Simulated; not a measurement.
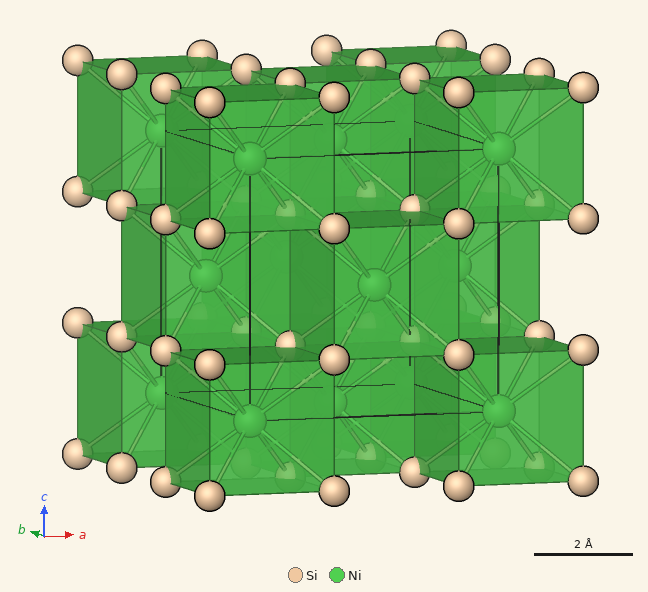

The image is a polyhedral drawing of a crystal, viewed slightly off an axis. The lines enclose the conventional unit cell; boundary atoms appear with their images. Some atoms of the next cells are drawn as well.

Si2Ni, fluorite (CaF₂ type), space group Fm-3m (No. 225), a = 5.443 Å, b = 5.443 Å, c = 5.443 Å, α = 90.00°, β = 90.00°, γ = 90.00°. The structure comes from a structure as deposited in the Crystallography Open Database. Earlier steps of the study, as a rule a relaxation of our own, may have changed the cell and positions, so they can lie some per cent off the listed ones. It was run through an electronic-structure code as a DFT input.

This one geometry was computed with an electronic-structure code (DFT, plane waves, PAW) at five levels of theory: r2SCAN, PBEsol, PBE, LDA and PBE with spin-orbit coupling.

**Which level gives the highest pressure at this volume, and what does that say about its equilibrium volume?**

Highest: PBE (0.0 GPa) and PBE with spin-orbit coupling (0.0 GPa), which points to the largest equilibrium volume. Lowest, with the smallest volume: LDA (-7.8 GPa). Levels within 0.5 GPa of each other can't be told apart.

**How does the band gap change with the level of theory?**

All levels give a metal.

**Collect the results in a table.**

| level | cutoff (eV) | k-mesh of the run's cell | gap (eV) | pressure (GPa) |
| --- | --- | --- | --- | --- |
| r2SCAN | 500 | 12×12×12 | metal | -5.1 |
| PBEsol | 420 | 12×12×12 | metal | -4.6 |
| PBE | 420 | 12×12×12 | metal | 0.0 |
| LDA | 420 | 12×12×12 | metal | -7.8 |
| PBE with spin-orbit coupling | 420 | 12×12×12 | metal | 0.0 |

Gaps are taken on the k-mesh, the band path or extra points of each run.

Wall time of the runs with 3 atoms in the input: PBE single point, 0.73 s; LDA single point, 1.7 s; PBEsol single point, 1.8 s; r2SCAN single point, 6.4 s; PBE single point with spin-orbit coupling, 32 s. They ran on 4 threads of Arm Neoverse V2. Launch command: `dft run input.yaml --threads 4 --pin off --max-ram 7168MiB --backend cpu --events-out ev --progress --plain --runs-dir out`. The times give a sense of scale, and aren't a controlled comparison. The hosts were shared with other jobs. The program was a development build.
